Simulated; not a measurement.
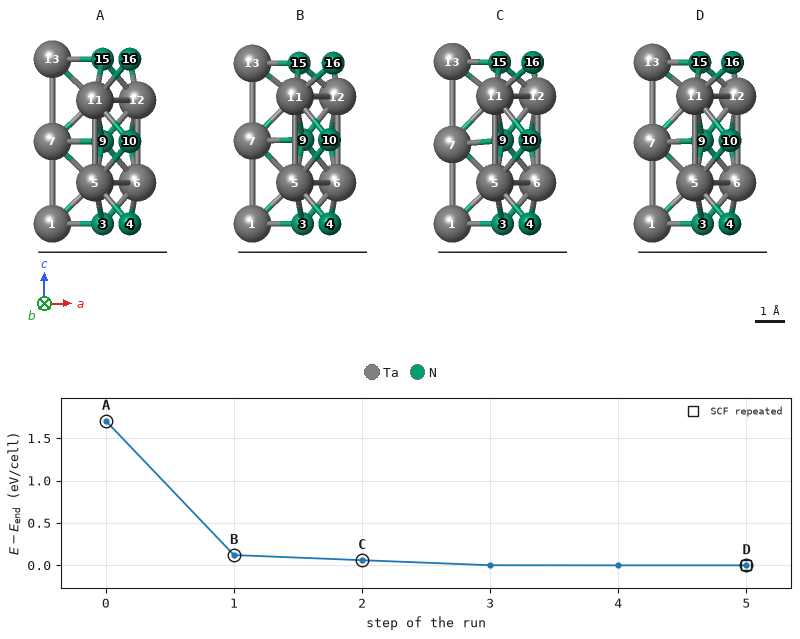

Frames of a constrained relaxation of a slab of composition Ta$_{7}$N$_{9}$ (cut from the P-62m phase), marked on the history of the run. Style: ball-and-stick. Shown: the 1 × 2 repeat of the cell, outlined in the plane, without the vacuum (origin shifted), along the b axis.

Case: clean slab, lower half held. The slab is the (0 0 1) face of TaN. 6 atoms are held fixed.

Level of theory: DFT PBEsol, scalar-relativistic, plane waves, PAW.

Input file:
```yaml
crystal:
  lattice:
    - [5.1789208695, 0.0, 0.0]
    - [-2.5894604347, 4.4850770371, 0.0]
    - [0.0, 0.0, 22.791994546]
  atoms:
    - { symbol: Ta, position: [0.0, 0.0, 0.3729379622] }
    - { symbol: "N", position: [0.0, 0.3933709412, 0.3729379622] }
    - { symbol: "N", position: [0.3933709412, 0.0, 0.3729379622] }
    - { symbol: "N", position: [0.6066290588, 0.6066290588, 0.3729379622] }
    - { symbol: Ta, position: [0.3333333333, 0.6666666667, 0.4364689811] }
    - { symbol: Ta, position: [0.6666666667, 0.3333333333, 0.4364689811] }
    - { symbol: Ta, position: [0.0, 0.0, 0.5] }
    - { symbol: "N", position: [0.0, 0.3933709412, 0.5] }
    - { symbol: "N", position: [0.3933709412, 0.0, 0.5] }
    - { symbol: "N", position: [0.6066290588, 0.6066290588, 0.5] }
    - { symbol: Ta, position: [0.3333333333, 0.6666666667, 0.5635310189] }
    - { symbol: Ta, position: [0.6666666667, 0.3333333333, 0.5635310189] }
    - { symbol: Ta, position: [0.0, 0.0, 0.6270620378] }
    - { symbol: "N", position: [0.0, 0.3933709412, 0.6270620378] }
    - { symbol: "N", position: [0.3933709412, 0.0, 0.6270620378] }
    - { symbol: "N", position: [0.6066290588, 0.6066290588, 0.6270620378] }
basis:
  ecutwfc: 420
kpoints:
  mp_grid: { grid: [6, 6, 1] }
hamiltonian:
  xc: pbesol
scf:
  occupations: { method: gaussian, width: 0.1 }
output:
  forces: true
  eigenvalues: true
  write_density: true
  write_potential: true
  elf: true
  volumetric_format: npy
relax:
  adjacent_minimum: "off"
  f_tol: 0.03
  max_steps: 70
  constraints: [{ sites: [0, 1, 2, 3, 4, 5] }]
efield:
  axis: 3
  dipole_correction: true
  ramp_width: 0.04
```

Run as
```bash
dft run input.yaml --threads 2 --pin off --max-ram 5120MiB --backend cpu --events-out ev --progress --plain --runs-dir out
```

### What happens along the run?

The largest moves, 0.16 Å, are those of N14, N15 and N16. N15 goes at 44° to the normal (−c side). By element the largest moves are N 0.16 Å, Ta 0.15 Å. The cell stays as it was. Some distances before and after: Ta5–Ta11 2.896 → 3.042 Å, Ta11–N14 2.153 → 2.021 Å, Ta13–N14 2.037 → 1.926 Å, Ta11–Ta13 3.322 → 3.217 Å. Among the angles between lasting bonds that change: Ta11–N14–Ta12 87.9° → 95.4°, Ta11–N14–Ta13 104.9° → 109.2°, Ta11–N9–Ta12 87.9° → 84.1°. Over 4 accepted moves (5 points after the start) the energy falls by 1.706 eV per cell of the calculation. The largest force component left free by the constraints goes from 5.1 to 0.023 eV/Å. 1 step only repeated the SCF at the same geometry. The run took 31 s on 2 threads of AMD EPYC 9R45 96-Core Processor (Zen 5) (shared host), peak memory 1 GiB. From step 0 to 1: N atoms move most (0.20 Å), energy −1.584 eV per cell of the calculation. From step 1 to 2: Ta7 moves most (0.13 Å), energy −60.8 meV per cell of the calculation. From step 2 to 5: Ta7 moves most (0.07 Å), energy −60.8 meV per cell of the calculation.
